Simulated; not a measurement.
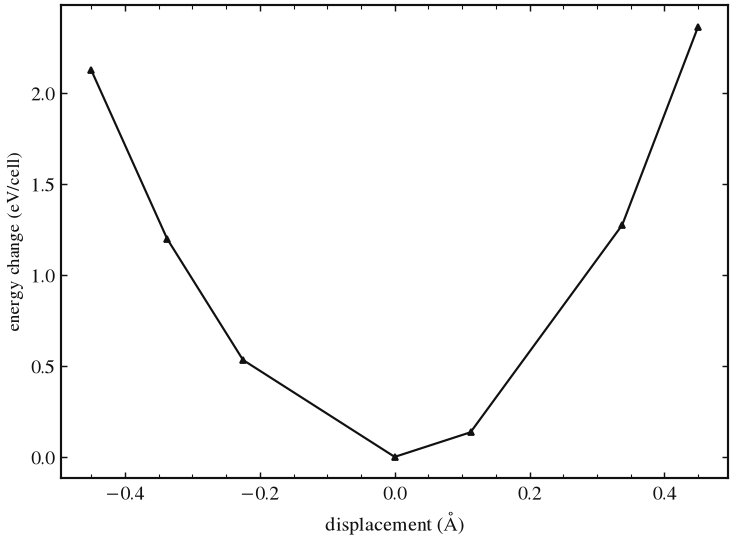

Plotted: energy change against displacement for WSe₂, space group P-3m1 (No. 164).

The given structure:
```yaml
crystal:
  lattice:
    - [3.32068, 0.00000, 0.00000]
    - [-1.66034, 2.87579, 0.00000]
    - [0.00000, 0.00000, 38.77011]
  atoms:
    - { symbol: W, position: [0.66667, 0.33333, 0.90171] }
    - { symbol: W, position: [0.66667, 0.33333, 0.29464] }
    - { symbol: W, position: [0.33333, 0.66667, 0.70536] }
    - { symbol: W, position: [0.33333, 0.66667, 0.09829] }
    - { symbol: Se, position: [0.33333, 0.66667, 0.94500] }
    - { symbol: Se, position: [0.33333, 0.66667, 0.33792] }
    - { symbol: Se, position: [0.66667, 0.33333, 0.74865] }
    - { symbol: Se, position: [0.66667, 0.33333, 0.14158] }
    - { symbol: Se, position: [0.33333, 0.66667, 0.85842] }
    - { symbol: Se, position: [0.33333, 0.66667, 0.25135] }
    - { symbol: Se, position: [0.66667, 0.33333, 0.66208] }
    - { symbol: Se, position: [0.66667, 0.33333, 0.05500] }
```

Method: one atom of a crystal moved along a line, all else fixed, by plane-wave density functional theory with PAW datasets, free energies less that of the undisturbed cell, pressure positive in compression; scalar-relativistic. Level: PBE, no spin polarisation.

```csv
setting,value
wave cutoff,420 eV
k mesh,12×12×1
occupations,Gaussian
smearing width,0.05 eV
k shift,"(0, 0, 0) (mesh steps)"
start,relaxed
moved atom,2
direction,"(0.5774, 0.5774, 0.5774) (Cartesian unit vector)"
```

From this curve and the settings, what does the calculation give for the force along the direction (sum over moved atoms), pressure and gap on the k mesh at the same points?

The force along the direction (sum over moved atoms) falls from 9.3 eV/Å at displacement −0.4500 Å to −11.6 eV/Å at 0.4500 Å, and changes sign near 0.00 Å. The pressure goes from 1.988 GPa at displacement −0.4500 Å to 2.377 GPa at 0.4500 Å, not monotonically, with a low of −0.002 GPa at 0.0000 Å. The gap on the k mesh stays open and runs from 0.311 eV at displacement −0.4500 Å to 0.360 eV at 0.4500 Å, with its largest value, 1.511 eV, at 0.0000 Å.

```tsv
displacement (Å)	force along the direction (sum over moved atoms) (eV/Å)	pressure (GPa)	gap on the k mesh (eV)
-0.4500	9.3	1.988	0.311
-0.3375	7.1	1.131	0.907
-0.2250	4.7	0.507	1.266
0.0000	0.0	-0.002	1.511
0.1125	-2.4	0.131	1.453
0.3375	-7.9	1.276	0.933
0.4500	-11.6	2.377	0.360
```

Run times: 7 of the runs behind this (PBE single point; inputs of 12 atoms) needed 38 s to 2.3 min of wall time each (median 2.1 min), on 4 threads of Intel Xeon at 2.5 GHz (Skylake/Cascade Lake). Launch command: `dft run input.yaml --threads 4 --pin off --max-ram 9216MiB --backend cpu --events-out ev --progress --plain --runs-dir out`. The hosts were shared, and the program was a development build.
